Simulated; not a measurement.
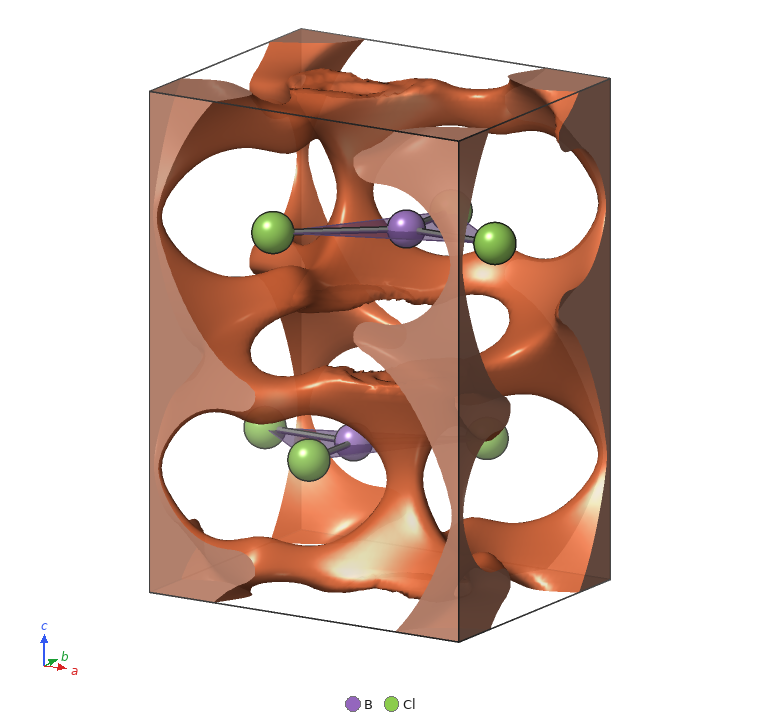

Bond-valence mismatch map for Li+ in BCl$_{3}$ (P6_3/m, No. 176): the orange surface encloses the points where |V − 1| < 0.6 v.u. (1×1×1 cells, view slightly off an axis). Pale faces close the region where the drawn box cuts it.

At each point the valence sum V of a Li+ ion is computed from the anions within 5 Å (s = exp((R0 − d)/b), R0 fitted to published crystal structures with b = 0.37 Å; R0: Li+–Cl 1.904 Å). Points too close to the other cations are excluded (2.0 Å from B). Li+ is a guest here, not part of the formula. This is an empirical screen for pathways, not an energy calculation.

Source of the atomic positions: a calculation's input that goes back to an entry of the Crystallography Open Database (an earlier step may have relaxed or displaced it).

```xyz
8
Lattice="6.0800 0.0000 0.0000 -3.0400 5.2654 0.0000 0.0000 0.0000 6.5500" Properties=species:S:1:pos:R:3 pbc="T T T"
B     3.0400    1.7551    4.9125
B     0.0000    3.5103    1.6375
Cl    4.7977    1.7418    4.9125
Cl    0.8673    1.9814    1.6375
Cl    2.1496    0.2396    4.9125
Cl   -1.7577    3.5236    1.6375
Cl    2.1727    3.2841    4.9125
Cl    0.8904    5.0259    1.6375
```

> How are the low-mismatch regions connected?

The regions form a three-dimensional network.

> At which mismatch do paths open?

From a mismatch of about 0.45 v.u. the regions form a three-dimensional network. These are grid estimates, good to about 0.1 v.u.

Timing: the PBE+D3(BJ) single point behind this (16 atoms in its input) needed 3.1 s of wall time on 4 threads of Arm Neoverse N1, with a peak memory of 0.63 GiB. The command was `dft run input.yaml --threads 4 --pin off --max-ram 5120MiB --backend cpu --events-out ev --progress --plain --runs-dir out`. The host was shared, so the time is rough. The program was a development build.
